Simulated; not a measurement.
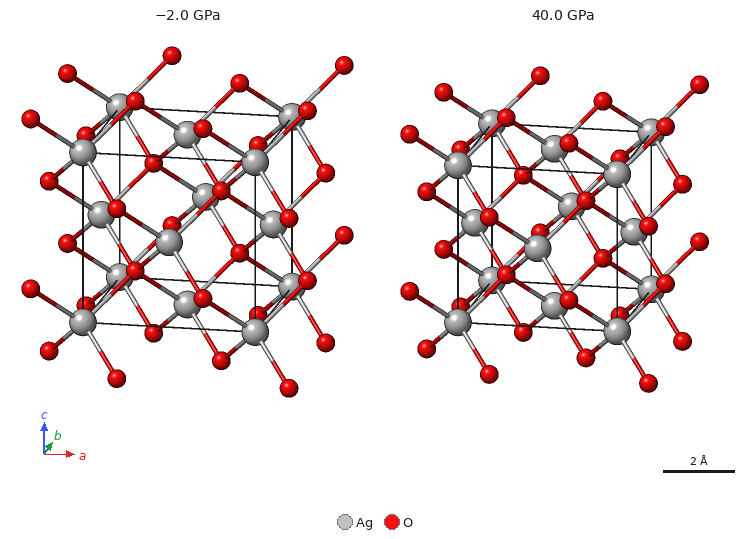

Crystalline AgO (set up in F-43m), relaxed (cell and atoms) at several target pressures. The picture shows the first and the last member. The picture is a ball-and-stick view of the conventional cell (4 times the calculation's cell), seen slightly off an axis. Lengths and directions refer to the drawn axes.

Computed with an electronic-structure code: DFT PBEsol, scalar-relativistic, plane waves, PAW. Settings: plane-wave cutoff 420 eV; k-point mesh 14 × 14 × 14 at −2.0 to 10.0, 16 × 16 × 16 at 20.0 and 40.0 GPa; occupations gaussian; smearing width 0.1 eV; no spin polarisation; cell and atoms relaxed; force threshold 0.008 eV/Å.

| pressure (GPa) | volume (Å³/atom) | a (Å) |
| --- | --- | --- |
| −2.0 | 15.452 | 4.981 |
| 0.0 | 15.155 | 4.949 |
| 2.0 | ? | ? |
| 5.0 | 14.539 | 4.881 |
| 10.0 | 14.045 | 4.825 |
| 20.0 | 13.278 | 4.736 |
| 40.0 | 12.220 | 4.607 |

### Estimate the missing row from the others, and compare with the calculation.

Murnaghan's form V = V₀(1 + B′P/B₀)^(−1/B′), with V₀ = 15.155 Å³ from the row at zero pressure, fits the other rows with B₀ = 110 GPa and B′ = 4.52 (largest miss 0.007 Å³). At 2.0 GPa it gives 15.155 × (1 + 4.52 × 2.0/110)^(−1/4.52) = 14.892 Å³ per atom. The calculation gives 14.888 Å³/atom (a = 4.920 Å). The estimate is 0.004 Å³/atom too high. From the first member to the last: Ag–O 2.157 → 1.995 Å.

The whole series:

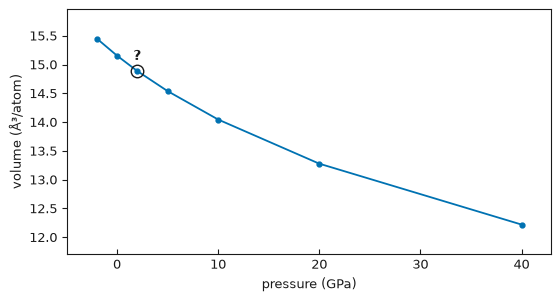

Run times: 7 of the runs behind this (inputs of 2 atoms) took 6.5 to 42 s of wall time each (median 24 s), on 1 to 2 threads of Arm Neoverse V2 (where recorded). Of these: PBEsol cell relaxation, 6.5 s on 2 threads. Some hosts were shared, so the times are rough. The program was a development build.
